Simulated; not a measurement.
**Energy of BN along an even scaling of the cell**

System: BN (R3m, 2 atoms in the cell).
Method: Kohn-Sham DFT of a periodic cell, PBE0, built-in PAW, no spin polarisation.

The 5 runs differ only in the geometry, by an even scaling of the cell at fixed fractional positions. The structure derives from a Materials Project entry.

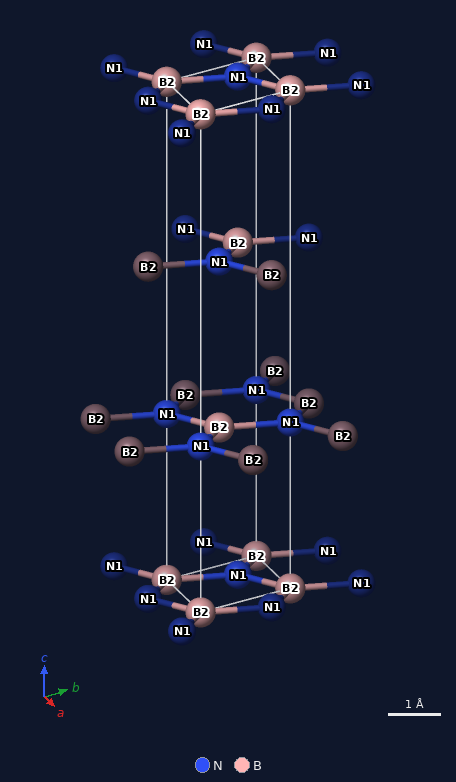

Figure 1. The structure of run 3 (ball-and-stick view of the cell 3 times as large as that of the calculation, set on its symmetry axes, seen slightly off an axis; neighbours outside the cell are drawn fainter; atoms are numbered from 1 in the order of the input).

**Input of run 3**
```yaml
crystal:
  lattice:
    - [1.2427247397, 0.717487463, 3.3502965776]
    - [-1.2427247397, 0.717487463, 3.3502965776]
    - [0.0, -1.434974926, 3.3502965776]
  atoms:
    - { symbol: "N", position: [0.6672382, 0.6672382, 0.6672382] }
    - { symbol: B, position: [0.0003288, 0.0003288, 0.0003288] }
hamiltonian:
  xc: pbe0
  pseudopotentials: { kind: paw }
kpoints:
  mp_grid: { grid: [8, 8, 8] }
scf:
  occupations: { method: fermi_dirac, width: 0.05 }
output:
  forces: true
  stress: true
  eigenvalues: true
```

Run 2 differs from it as follows:
```diff
-    - [1.2427247397, 0.717487463, 3.3502965776]
-    - [-1.2427247397, 0.717487463, 3.3502965776]
-    - [0.0, -1.434974926, 3.3502965776]
+    - [1.2342126593, 0.712573011, 3.3273486205]
+    - [-1.2342126593, 0.712573011, 3.3273486205]
+    - [0.0, -1.4251460221, 3.3273486205]
```

**Results, with one run withheld**

| run | volume per atom (Å³) | free energy per atom, from the lowest run given (meV) | pressure (GPa) | gap on the mesh (eV) |
| --- | --- | --- | --- | --- |
| 1 | 8.596 | 22.64 | 15.45 | 6.38 |
| 2 | 8.779 | ? | ? | ? |
| 3 | 8.962 | 1.25 | 3.68 | 6.34 |
| 4 | 9.145 | 0.00 | −1.44 | 6.32 |
| 5 | 9.510 | 13.83 | −10.39 | 6.27 |

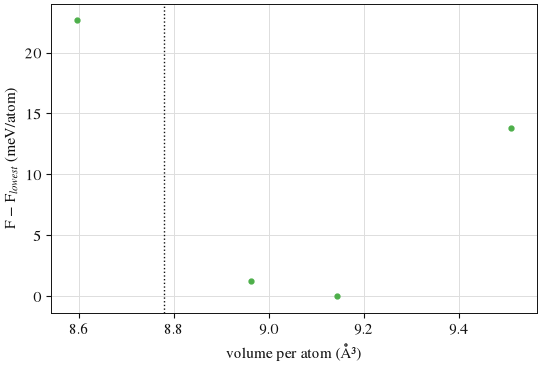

Figure 2. Free energy per atom of the runs given; the dotted line marks run 2.

Fit the runs given and predict run 2.

A quadratic polynomial in V^(−2/3) (the Birch–Murnaghan form), fitted to the 4 runs given, misses them by at most 0.05 meV per atom. With x = V^(−2/3) − 0.23038 Å⁻², it reads F = −0.033729 + 469.6 x + 3.0177e+05 x² (meV per atom). At run 2 it gives 8.52 meV per atom, and the run itself gives 8.60. The slope of the fit gives a pressure −dF/dV of 9.29 GPa there, and the run prints 9.30 GPa. The fit has its minimum at 9.089 Å³ per atom, where V d²F/dV² gives 249 GPa. Cell shape and fractional positions are held, so this is the stiffness under even scaling; the relaxed bulk modulus wasn't computed and can be far lower in a crystal of layers, chains or molecules like this one. The gap on the mesh goes, without turning, from 6.38 eV in run 1 to 6.27 eV in run 5; run 2 has 6.36 eV. These are gaps of this functional on this mesh, which can miss the band edges; they aren't the measured gap.

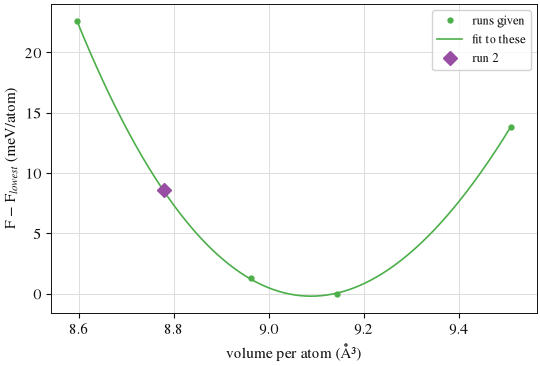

Figure 3. The fit and the withheld run.

**Output, shortened to warnings, some set-up lines, iterations and results (run 2)**
```
Warning: output.stress: scf.convergence.dr2_threshold = 1e-7 eV (the SCF's general default) is looser than the 2e-10 eV advised for a printed stress (1e-10 eV for each atom of the cell: 2). What an SCF threshold leaves in a stress goes as its square root, and in the free energy as the threshold itself, and one threshold admits the most on a small cell: of the crystals measured, under no hybrid …
Warning: output.stress: scf.exx.energy_threshold = 1e-6 eV is looser than the 2e-8 eV advised for a stress under a hybrid functional (1e-8 eV for each atom of the cell: 2). Every SCF of the exchange loop can meet its threshold on dr2 while the loop round them stops early: no threshold on dr2 bounds what that leaves in the stress. Set scf.exx.energy_threshold to 2e-8 eV or tighter. The threshold …
Basis set: ecut = 420 eV, 341 PW (Γ), FFT grids on a1−a3, a2−a3, a3, exchange–correlation on 36×36×50 points (8 copies of the dense FFT grid, shifted against one another)
Symmetry: 6 space group operations
k-points: 65 of 512 (time reversal used)
Initial density: superposition of atomic densities (neutral atoms: chi_scale 0, normalization atom), corrected by the library's trained network
[...]
SCF iter   1: F=—  HF=-542.365374 eV  |F-HF|=—  |Δ(HF+E_count)|=         —  Δρ=1.69e-3  dr2=2.29e-4  ethr=1.77e-3  ⟨swp⟩=2.0  Hψ=3611  notcnv=0
SCF iter   2: F=-542.366132 eV  HF=-542.365924 eV  |F-HF|=2.08e-4  |Δ(HF+E_count)|=   5.50e-4  Δρ=7.95e-4  dr2=3.12e-5  ethr=2.87e-6  ⟨swp⟩=3.3  Hψ=947  notcnv=0
SCF 1 stopped early in 2 iterations: F = -542.366132 eV  dr2 = 3.12e-5
SCF iter   1: F=—  HF=-542.615534 eV  |F-HF|=—  |Δ(HF+E_count)|=         —  Δρ=7.45e-3  dr2=6.30e-3  ethr=3.90e-6  ⟨swp⟩=6.3  Hψ=2487  notcnv=0
SCF iter   2: F=—  HF=-542.613468 eV  |F-HF|=—  |Δ(HF+E_count)|=   2.07e-3  Δρ=3.46e-3  dr2=1.37e-3  ethr=3.90e-6  ⟨swp⟩=3.2  Hψ=1329  notcnv=0
[... 5 lines ...]
SCF iter   1: F=—  HF=-542.617315 eV  |F-HF|=—  |Δ(HF+E_count)|=         —  Δρ=7.46e-5  dr2=6.89e-7  ethr=6.17e-7  ⟨swp⟩=3.8  Hψ=1227  notcnv=0
SCF iter   2: F=—  HF=-542.617315 eV  |F-HF|=—  |Δ(HF+E_count)|=   1.72e-7  Δρ=1.47e-5  dr2=7.01e-8  ethr=7.50e-9  ⟨swp⟩=3.0  Hψ=968  notcnv=0
SCF iter   3: F=—  HF=-542.617315 eV  |F-HF|=—  |Δ(HF+E_count)|=   2.16e-7  Δρ=1.19e-5  dr2=1.25e-8  ethr=1.44e-10  ⟨swp⟩=4.0  Hψ=1356  notcnv=0  defer=2
SCF iter   4: F=-542.617315 eV  HF=-542.617315 eV  |F-HF|=2.36e-10  |Δ(HF+E_count)|=   3.93e-9  Δρ=3.40e-6  dr2=5.74e-10  ethr=1.29e-10  ⟨swp⟩=3.0  Hψ=916  notcnv=0  defer=3
SCF 3 converged in 4 iterations: F = -542.617315 eV  dr2 = 5.74e-10
  Residual-converged pass: ⟨swp⟩=3.1  Hψ=1048  notcnv=0  max |occ|·‖R‖ = 4.0e-7 eV (tolerance 4.4e-7 eV)  dr2=5.68e-10  dr2_onsite=4.67e-11  max |Δocc| = 0.0e0
hybrid outer 2: dexx = +3.050e-7 eV, tail = 4.18e-9 eV, Δε = 2.73e-3 eV (about 6.67e-5 eV left of the loop's levels), ΔF = 2.56e-4 eV/Å (tail 1.25e-4)
hybrid SCF converged: 2 outer / 10 inner (+2 warm-up), last move |dexx| = 3.05e-7 eV, tail = 4.18e-9 eV
Stability not checked: this state was not tested for a lower state beside it, because the functional holds exact exchange (a hybrid, or Hartree-Fock), whose exchange loop this test does not read (fock_operator; see scf.lower_state_search)
Free energy (F): -542.617315 eV
Frozen-core exchange: fock
Harris-Foulkes:  -542.617315 eV  (|F-HF|=2.36e-10)
Internal energy: -542.617315 eV  (E = F + TS)
E sigma→0 (E₀):  -542.617315 eV
Fermi energy:    6.961953 eV
--- Per-component energies (eV) ---
  E_band       = -33.926599
  E_kinetic    = 185.694160
  E_local      = -351.371912  (includes V_loc(G=0)·N_el)
  E_nonlocal   = 57.386590
  E_hartree    = 114.316705
  E_xc         = -71.879192
  E_vxc        = -89.144214  (∫ρ·V_xc dr)
  E_exx        = -22.892956  (= α·E_x^exact, valence–valence)
  E_paw        = -205.292482  (= ΣΔE_a)
  E_vpaw       = -19.338750  (= ΣTr[D̂ρ^β])
  E_aug_tail   = 0.000099  (compensation charges beyond the density's cutoff)
  E_ewald      = -248.544113
  E_core_change = -0.034215  (= ΣΔE_core)
  E_smearing   = -0.000000  (= −TS)
  E_closure    = -0.000000  (closes the sum)
  Σ components = -542.617315   (vs F -542.617315, Δ=0.00e0)
--- Forces (eV/Å), atoms counted from 1 ---
  atom   1  N      0.00000000     0.00000000    -0.00376294
  atom   2  B      0.00000000    -0.00000000     0.00375930
  max |Σ_I F_I| component: 3.63e-6 eV/Å
--- Stress (GPa, compression-positive) ---
       12.842274       0.000000       0.000000
        0.000000      12.842274       0.000000
        0.000000       0.000000       2.204046
  P = ⅓ Tr σ = 9.2962 GPa (92.962 kbar)
```

Warnings of the run: the exchange loop's threshold is looser than advised for the stress; the SCF threshold is looser than advised for the printed stress.

Timing: 5 timed runs behind this (PBE0 single point; inputs of 2 atoms) needed 13 to 16 s of wall time each (median 14 s), on one NVIDIA H100 GPU, with 2 threads of AMD EPYC 7R13 (Zen 3). The hosts were shared, and the program was a development build.
